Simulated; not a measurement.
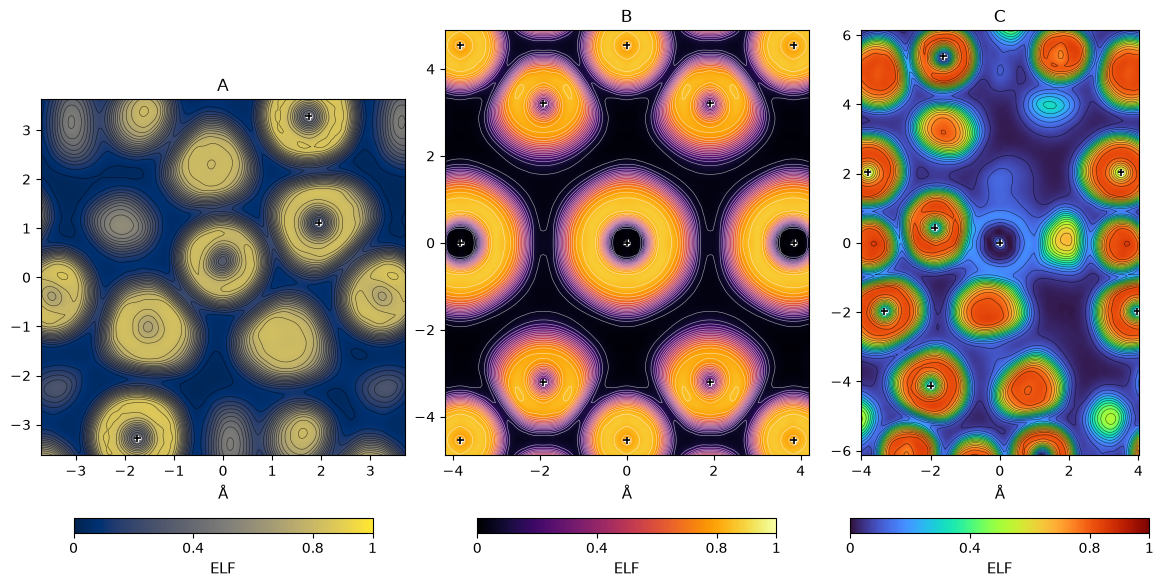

The electron localisation function of 3 systems, each on a plane through atoms (crosses mark nuclei in the plane).

Theory: DFT PBEsol, scalar-relativistic, plane waves, PAW.

System 1: YZr$_{7}$O$_{16}$ (cell charge −1, with a compensating background) (cell with a defect), the (001) plane of the calculation cell. 

```
Y Zr O
1.0
     4.25119    0.00000    5.21496
    -5.12821    5.21126    0.00738
    -5.12821   -5.21126    0.00738
Y Zr O
1 7 16
Direct
  0.79106 0.01757 0.05241
  0.78978 0.51227 0.55462
  0.29029 0.55697 0.01273
  0.29173 0.05694 0.51182
  0.71139 0.94351 0.48438
  0.70455 0.44535 0.98607
  0.21004 0.48877 0.44513
  0.20716 0.98552 0.94123
  0.83980 0.94992 0.79098
  0.83161 0.45181 0.30272
  0.33956 0.80349 0.46535
  0.32859 0.30139 0.96112
  0.02442 0.37743 0.10855
  0.01736 0.85340 0.59341
  0.47094 0.89128 0.13922
  0.48318 0.39950 0.63647
  0.51847 0.60275 0.36243
  0.50512 0.11028 0.85550
  0.99219 0.14460 0.41095
  0.97640 0.63633 0.89095
  0.65874 0.68597 0.04526
  0.67100 0.19856 0.54850
  0.16598 0.54347 0.69800
  0.18063 0.04292 0.20220
```

System 2: Zr$_{7}$GaO$_{16}$ (cell charge −1, with a compensating background) (cell with a defect), the (110) plane of the calculation cell. 

```
CELL_PARAMETERS angstrom
4.25119 0.00000 5.21496
-5.12821 5.21126 0.00738
-5.12821 -5.21126 0.00738
ATOMIC_POSITIONS crystal
Ga 0.80858 0.01305 0.04249
Zr 0.78655 0.50731 0.55517
Zr 0.29420 0.56291 0.00987
Zr 0.28354 0.04865 0.50436
Zr 0.70971 0.94333 0.48394
Zr 0.71263 0.44777 0.99144
Zr 0.20456 0.48089 0.43908
Zr 0.21835 0.98984 0.94914
O 0.85388 0.98101 0.80431
O 0.84963 0.48112 0.30719
O 0.34676 0.80201 0.48105
O 0.35610 0.31004 0.97685
O 0.02914 0.37952 0.10634
O 0.02714 0.86982 0.60767
O 0.44440 0.87623 0.15061
O 0.46812 0.38152 0.63660
O 0.52454 0.60324 0.37075
O 0.54123 0.10177 0.88974
O 0.95969 0.12864 0.37146
O 0.96757 0.63586 0.88154
O 0.65841 0.70955 0.02953
O 0.65076 0.19334 0.52467
O 0.14735 0.51779 0.69132
O 0.15719 0.03479 0.19488
```

System 3: LuBi$_{2}$BrO$_{4}$, the (100) plane of the calculation cell. Space group P4/mmm.

```yaml
crystal:
  lattice:
    - [-7.67127, 0.00000, 0.00000]
    - [0.00000, -7.67127, 0.00000]
    - [0.00000, 0.00000, 9.08455]
  atoms:
    - { symbol: Lu, position: [0.50000, 0.50000, 0.00000] }
    - { symbol: Lu, position: [0.50000, 0.00000, 0.00000] }
    - { symbol: Lu, position: [0.00000, 0.50000, 0.00000] }
    - { symbol: Lu, position: [0.00000, 0.00000, 0.00000] }
    - { symbol: Bi, position: [0.25000, 0.25000, 0.72915] }
    - { symbol: Bi, position: [0.25000, 0.75000, 0.72915] }
    - { symbol: Bi, position: [0.75000, 0.25000, 0.72915] }
    - { symbol: Bi, position: [0.75000, 0.75000, 0.72915] }
    - { symbol: Bi, position: [0.25000, 0.25000, 0.27085] }
    - { symbol: Bi, position: [0.25000, 0.75000, 0.27085] }
    - { symbol: Bi, position: [0.75000, 0.25000, 0.27085] }
    - { symbol: Bi, position: [0.75000, 0.75000, 0.27085] }
    - { symbol: Br, position: [0.50000, 0.50000, 0.50000] }
    - { symbol: Br, position: [0.50000, 0.00000, 0.50000] }
    - { symbol: Br, position: [0.00000, 0.50000, 0.50000] }
    - { symbol: Br, position: [0.00000, 0.00000, 0.50000] }
    - { symbol: O, position: [0.25000, 0.50000, 0.85317] }
    - { symbol: O, position: [0.25000, 0.00000, 0.85317] }
    - { symbol: O, position: [0.75000, 0.50000, 0.85317] }
    - { symbol: O, position: [0.75000, 0.00000, 0.85317] }
    - { symbol: O, position: [0.50000, 0.25000, 0.85317] }
    - { symbol: O, position: [0.50000, 0.75000, 0.85317] }
    - { symbol: O, position: [0.00000, 0.25000, 0.85317] }
    - { symbol: O, position: [0.00000, 0.75000, 0.85317] }
    - { symbol: O, position: [0.25000, 0.50000, 0.14683] }
    - { symbol: O, position: [0.25000, 0.00000, 0.14683] }
    - { symbol: O, position: [0.75000, 0.50000, 0.14683] }
    - { symbol: O, position: [0.75000, 0.00000, 0.14683] }
    - { symbol: O, position: [0.50000, 0.25000, 0.14683] }
    - { symbol: O, position: [0.50000, 0.75000, 0.14683] }
    - { symbol: O, position: [0.00000, 0.25000, 0.14683] }
    - { symbol: O, position: [0.00000, 0.75000, 0.14683] }
```

**Which map belongs to which system?**

Panel A is system 1, YZr$_{7}$O$_{16}$: the plane holds Y and O. Y–O (2.17 Å): the ELF peaks at about 0.85 in the valence shell of O, 0.6 Å from its nucleus, and drops to about 0.15 between the two atoms: a largely ionic contact. Panel B is system 3, LuBi$_{2}$BrO$_{4}$: the plane holds Lu, Br and O. Lu–O (2.34 Å): the ELF peaks at about 0.85 in the valence shell of O, 0.6 Å from its nucleus, and drops to about 0.10 between the two atoms: no localised pair shows between them. Panel C is system 2, Zr$_{7}$GaO$_{16}$: the plane holds Ga, Zr and O. Ga–O (1.92 Å): the ELF peaks at about 0.85 in the valence shell of O, 0.6 Å from its nucleus, and is about 0.35 at the midpoint.

Wall-clock times: PBEsol single point (32 atoms), 9.6 s on 8 threads of Intel Xeon Platinum 8259CL (Skylake/Cascade Lake); PBEsol relaxation (2 runs, 24 atoms), 10 to 12 s each on 8 threads of Intel Xeon Platinum 8581C (Emerald Rapids). Launch command of the longest: `dft run input.yaml --threads 8 --pin off --max-ram 16384MiB --backend cpu --events-out ev --progress --plain --runs-dir out`. This isn't a like-for-like benchmark. The hosts were shared with other jobs. The program was a development build.
